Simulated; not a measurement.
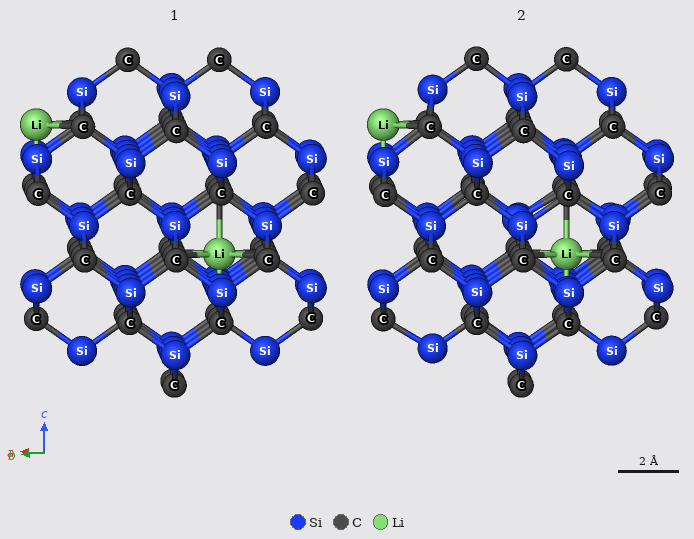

Two geometries of a defect cell of composition LiSi16C16 (coarse preliminary run), drawn at one scale. One is the start of a relaxation, the other its converged end. Style: ball-and-stick. Shown: the atoms within 5.8 Å of the atom that moves most (axes of the conventional cell (2 times the calculation's cell) (origin shifted)), from a free direction. Lengths and directions refer to the drawn axes.

Theory: DFT PBE, scalar-relativistic, plane waves, PAW. Set-up: plane-wave cutoff 420 eV; k-point mesh 1 × 1 × 1; occupations gaussian; smearing width 0.01 eV; collinear spin; atoms relaxed in a fixed cell; force threshold 0.025 eV/Å; at most 45 steps.

Which of the two is the end point?

Answer. Structure 2 is the relaxed one. Case: Li interstitial, charge +0, atoms relaxed at the host's cell. The largest moves, 0.15 Å, are those of Si atoms. By element the largest moves are Si 0.15 Å, C 0.07 Å. Li stays in place. The lattice vectors keep their values. Some distances before and after: Li–Si 1.896 → 2.048 Å, C–Si 1.896 → 1.815 Å, C–Si 1.896 → 1.945 Å, C–Si 1.896 → 1.882 Å. Bond angles that change, for instance: Si–C–Si 109.5° → 118.6°, C–Si–C 109.5° → 104.6°, C–Si–C 109.5° → 114.0°. After 4 accepted moves (5 points after the start) the energy has fallen by 1.597 eV per cell of the calculation. The largest force component goes from 3.1 to 0.0044 eV/Å. The line search rejected the trial step at point 3 of the run, counted from 0.

Limits of the set-up: the k-point mesh may be coarse for a cell with partly filled bands; the periodic images lie only 7.6 Å apart, so the values are limited by the cell's size.

A run of the PBE relaxation behind this (33 atoms in its input) needed 20 s of wall time on 4 threads of Arm Neoverse N1, with a peak memory of 0.62 GiB. The command was `dft run input.yaml --threads 4 --pin off --max-ram 8192MiB --backend cpu --events-out ev --progress --plain --runs-dir out`. The machine was shared, and the program was a development build.
